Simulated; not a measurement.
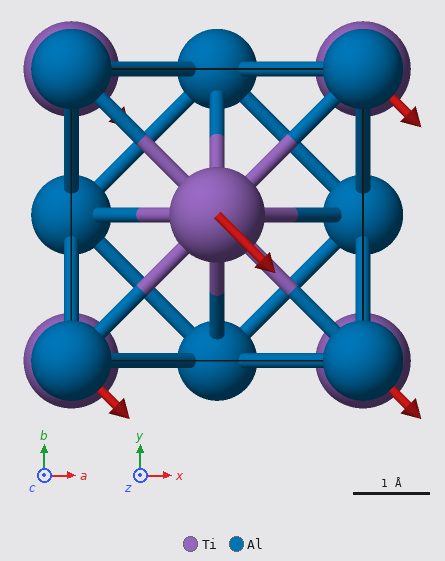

A scan of crystalline Ti$_{3}$Al$_{5}$ (P4/mmm): the whole Ti sublattice is shifted rigidly, along Cartesian [1 -1 0], all else fixed. The picture shows the reference cell. The red arrows give the direction of positive displacement. The picture is a ball-and-stick view of the cell of the calculation, seen along the c axis.

These are results of DFT PBEsol, scalar-relativistic, plane waves, PAW, not measurements. (plane-wave cutoff 420 eV; k-point mesh 10 × 10 × 6; occupations gaussian; smearing width 0.15 eV; no spin polarisation). Energies (free energies at the smearing named) are counted from the relaxed crystal.

Input file:
```yaml
crystal:
  lattice:
    - [3.88329512, 0.0, 0.0]
    - [0.0, 3.88329512, 0.0]
    - [0.0, 0.0, 8.2968849545]
  atoms:
    - { symbol: Ti, position: [0.0, 0.0, 0.5] }
    - { symbol: Ti, position: [0.5, 0.5, 0.0] }
    - { symbol: Ti, position: [0.5, 0.5, 0.5] }
    - { symbol: Al, position: [0.0, 0.5, 0.2523516175] }
    - { symbol: Al, position: [0.0, 0.5, 0.7476483825] }
    - { symbol: Al, position: [0.5, 0.0, 0.2523516175] }
    - { symbol: Al, position: [0.5, 0.0, 0.7476483825] }
    - { symbol: Al, position: [0.0, 0.0, 0.0] }
basis:
  ecutwfc: 420
kpoints:
  mp_grid: { grid: [10, 10, 6] }
hamiltonian:
  xc: pbesol
scf:
  occupations: { method: gaussian, width: 0.15 }
output:
  forces: true
  stress: true
  eigenvalues: true
  write_density: true
  write_potential: true
  elf: true
  volumetric_format: npy
```

Run as
```bash
dft run input.yaml --threads 2 --pin off --max-ram 5120MiB --backend cpu --events-out ev --progress --plain --runs-dir out
```

> What energies does the calculation give (the displacement: −0.1000, −0.0750, −0.0500, −0.0250, 0.0000, 0.0125, 0.0250, 0.0375, 0.0500, 0.0625, 0.0750, 0.0875, 0.1000 Å)?

```tsv
displacement (Å)	energy change (meV/cell)
−0.1000	91.0
−0.0750	51.2
−0.0500	22.7
−0.0250	5.7
0.0000	0.0
0.0125	1.4
0.0250	5.7
0.0375	12.8
0.0500	22.7
0.0625	35.5
0.0750	51.2
0.0875	69.7
0.1000	91.0
```

Points that are alike by symmetry were computed once.

The lowest computed point lies at the displacement 0.00 Å (0.0 meV/cell). The end points stand at 91.0 meV/cell (−0.10 Å) and 91.0 meV/cell (0.10 Å). A fit over the points gives a curvature at zero of about 18 eV/Å² per cell. The well is symmetric. At the highest point the shortest interatomic distance is 2.65 Å, against 2.75 Å in the reference. The distortion takes the space group from P4/mmm to Amm2.

As a plot (hollow markers are points alike by symmetry):

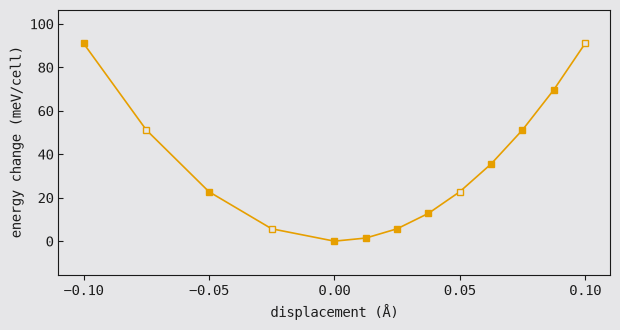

Cost: 9 of the runs behind this (PBEsol single point; inputs of 8 atoms) took 7.4 to 13 s of wall time each (median 12 s), on 2 threads of Intel Xeon 6975P-C (Granite Rapids). The hosts were shared, so the times are rough. The program was a development build.
